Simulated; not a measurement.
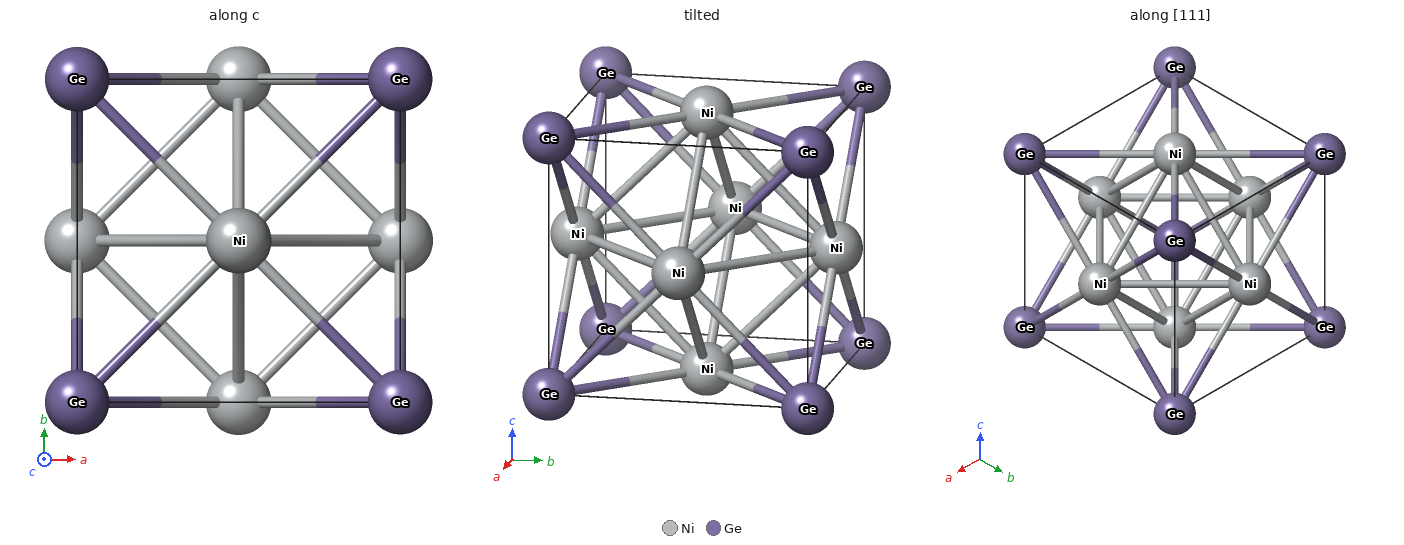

The image is a ball-and-stick drawing of a crystal, viewed along the c axis, slightly off an axis and along [111]. The frame is the conventional unit cell; atoms at its boundary are shown with their periodic copies.

Determine the stoichiometry.

Answer. Ni3Ge. The cell holds 3 Ni, 1 Ge, counting shared atoms by their share.

What are the crystal system and the lattice centring?

Answer. Primitive cubic.

Describe the bonded network.

Answer. The bonds build a three-dimensional framework.

The cell started as a structure listed in the Materials Project. Earlier steps of the study, as a rule a relaxation of our own, may have changed the cell and positions, so they can lie some per cent off the listed ones. A calculation with the program used it as input.

Timing: a run of the r2SCAN single point behind this (4 atoms in its input) took 56 s on one thread of AMD EPYC (Zen 3), with a peak memory of 0.48 GiB. The host was shared with other jobs. The program was a development build.
